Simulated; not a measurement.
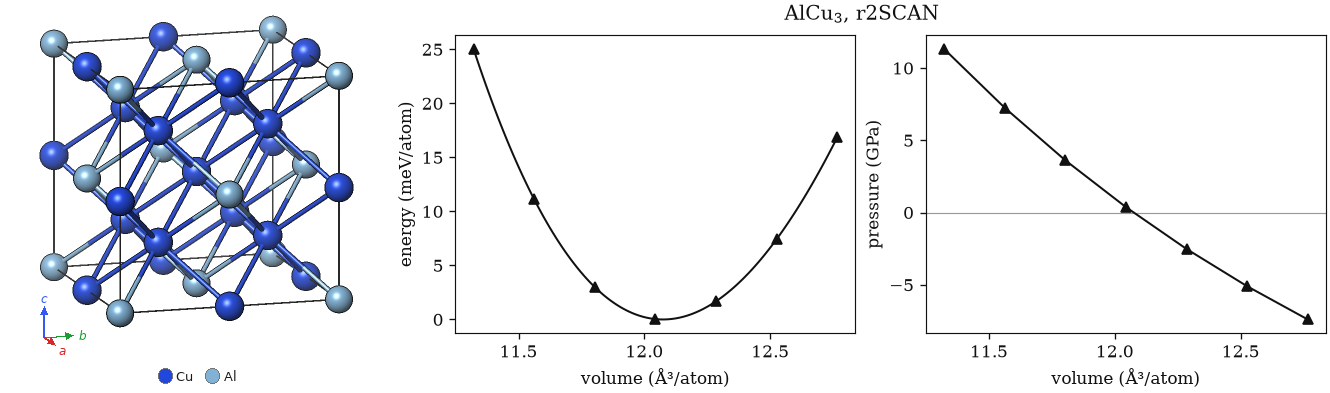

Caption: Energy and pressure against volume for AlCu₃, space group Fm-3m (No. 225). The conventional cell is drawn beside the plot.

A third-order Birch–Murnaghan fit gives V0 = 12.07 Å³/atom, B0 = 151 GPa and B′ = 4.7. The energy is 25.03 meV/atom at volume 11.32 Å³/atom and 16.88 meV/atom at 12.77 Å³/atom; the lowest computed point is at volume 12.04 Å³/atom (0.03 meV/atom). The pressure falls from 11.33 GPa at volume 11.32 Å³/atom to −7.40 GPa at 12.77 Å³/atom, and changes sign near 12.08 Å³/atom.

Calculation: plane-wave DFT, no spin polarisation; energies at scaled volumes of the given cell, shape and fractions fixed, counted from the fit's minimum, third-order Birch-Murnaghan fit. Level: r2SCAN.

```
       setting        value
        k mesh        8×8×8
   occupations  Fermi–Dirac
smearing width      0.05 eV
    potentials   built-in PAW
   wave cutoff       500 eV
density cutoff      2000 eV
```

Cell as given: a = 4.084 Å, b = 4.084 Å, c = 4.084 Å, α = 60.00°, β = 60.00°, γ = 60.00°; 4 atoms.

The r2SCAN equation of state behind this (4 atoms in its input) took 20 s of wall time on 2 threads of Intel Xeon Platinum 8488C (Sapphire Rapids). The host was shared with other jobs. The program was a development build.
